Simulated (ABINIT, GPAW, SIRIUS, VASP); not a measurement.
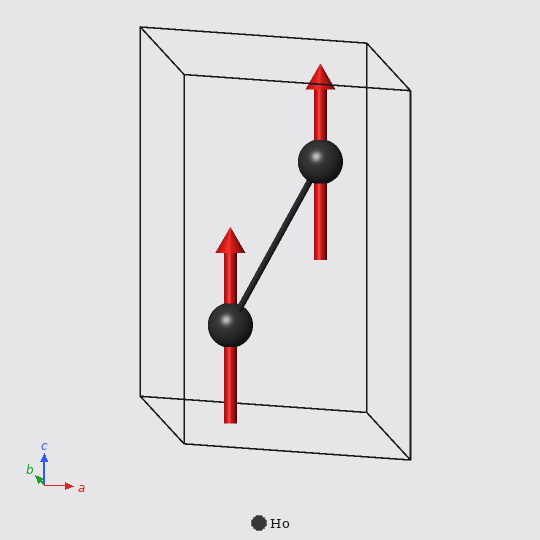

Ho, hexagonal close-packed (Mg type), space group P6₃/mmc (No. 194), a = 3.577 Å, b = 3.577 Å, c = 5.616 Å, α = 90.00°, β = 90.00°, γ = 120.00°. The run's cell of 2 atoms, with the site moments from VASP (PBE potentials, release 64 Ho) as arrows (above 0.25 μB; red up, blue down). The cell is a structure as deposited in the Crystallography Open Database.

One fixed geometry in four programs or potential sets. Alike in all runs: functional PBE; k mesh 9 × 9 × 5 on the run's cell of 2 atoms; occupations fermi-dirac, width 0.05 eV; collinear spin, ferromagnetic start; no spin-orbit coupling. All runs are metallic.

| program | pressure (GPa) | net moment (μB per cell of 2) |
| --- | --- | --- |
| ABINIT (JTH PAW PBE v2.0) | ? | ? |
| VASP (PBE potentials, release 64 Ho) | 2.8 | 7.25 |
| GPAW (PAW data 1.2.1) | 1.5 | 6.75 |
| SIRIUS (SSSP 1.3.0 PBE efficiency) | 2.5 | 7.49 |

### Estimate the row of ABINIT (JTH PAW PBE v2.0).

A pressure of 2.5 GPa and a moment of 7.64 μB. The other rows span 1.5 to 2.8 GPa and 6.75 to 7.49 μB.

### Is this cell larger or smaller than the equilibrium cell of this functional?

Smaller: all pressures given are positive (1.5 to 2.8 GPa), so its volume would grow.

Plane-wave pressures hold the error of each finite cutoff. Each run keeps the magnetic state that it reached from a ferromagnetic start.

Notes on single rows: GPAW (PAW data 1.2.1): one-centre terms of the f shell are cut off.

Caveat: semilocal functionals without U treat localised f shells poorly, and where the shell is open runs can settle in different occupations.

Wall times with 2 atoms in the input: PBE single point in GPAW, 8.8 min on one thread, on Arm Neoverse V1 or Intel Xeon Platinum 8488C (Sapphire Rapids). The hosts were shared, so the times are rough.
